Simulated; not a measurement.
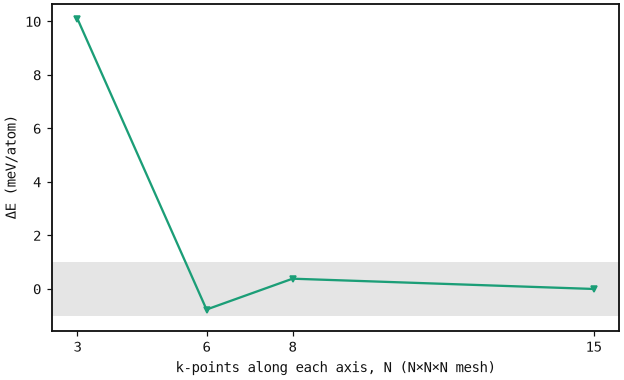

Convergence test: the k-point mesh is varied and all else is held.
System: AgF (Fm-3m, 2 atoms in the cell).
Method: DFT, PBE, PAW with the program's default frozen-core files, scalar-relativistic; cutoff 420 eV, Fermi–Dirac smearing of 0.02 eV.
ΔE is the free energy less its value at the densest setting, 15×15×15.
Dashed lines or grey bands mark the tolerance: 1 meV/atom.

**What is enough for the free energy to 1 meV/atom?**

The free energy is within 1 meV/atom of the densest setting's value from 6×6×6 on. It is off by +10 meV/atom at 3×3×3.

Run times: 4 timed runs behind this (inputs of 2 atoms) took 1.8 to 3.5 s of wall time each, on one thread (processor not recorded). The program was a development build.
